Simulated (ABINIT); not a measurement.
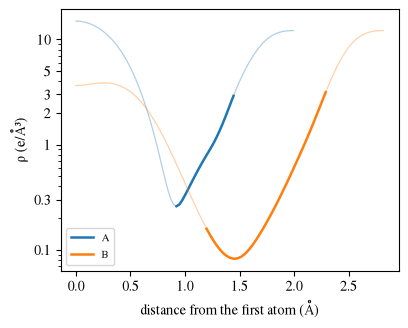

The picture shows: KMgF3. Valence pseudo-density along straight lines between neighbouring atoms. Thin, pale parts lie inside the atomic spheres.

Space group Pm-3m; computed pressure about 4 GPa in this cell.

These are results of Kohn-Sham DFT of a periodic cell, PBE, JTH PAW PBE v2.0 in ABINIT 10.8.3, not measurements.

Core electrons are frozen (PAW), and the valence fields are smoothed inside the atomic spheres.

Input file:

```
pp_dirpath "./"
pseudos "K.GGA_PBE-JTH.xml, Mg.GGA_PBE-JTH.xml, F.GGA_PBE-JTH.xml"

acell 3.9859 3.9859 3.9859 Angstrom
rprim
     1.0000000000     0.0000000000     0.0000000000
     0.0000000000     1.0000000000     0.0000000000
     0.0000000000     0.0000000000     1.0000000000
ntypat 3
znucl 19 12 9
natom 5
typat 1 2 3 3 3
xred
     0.5000000000     0.5000000000     0.5000000000
     0.0000000000     0.0000000000     0.0000000000
     0.0000000000     0.0000000000     0.5000000000
     0.0000000000     0.5000000000     0.0000000000
     0.5000000000     0.0000000000     0.0000000000

ecut 23.0
pawecutdg 45.0

kptopt 1
ngkpt 7 7 7
nshiftk 1
shiftk 0.0 0.0 0.0

ixc 11

nband 24
occopt 3
tsmear 0.05 eV

nstep 100
tolvrs 1.0e-9

iomode 3
prtwf 0
prteig 0
prtebands 0
enunit 2
prtden 1
prtvha 1
prtvclmb 1
prtpot 1
```

Command:

```sh
abinit run.abi > log 2>&1
```

Below, planes, directions and counts refer to the conventional cell (a = 3.99 Å, b = 3.99 Å, c = 3.99 Å, α = 90.00°, β = 90.00°, γ = 90.00°).

### Which curve belongs to which contact (K–F and Mg–F)? The first atom named is at distance zero.

Curve A: Mg–F (1.99 Å): the density is about 0.32 e/Å³ at the midpoint. Curve B: K–F (2.82 Å): the density is about 0.08 e/Å³ at the midpoint.

Time and hardware: the PBE single point behind this (5 atoms in its input) took 52 s of wall time on one thread of Arm Neoverse V1. The host was shared, so the time is rough.
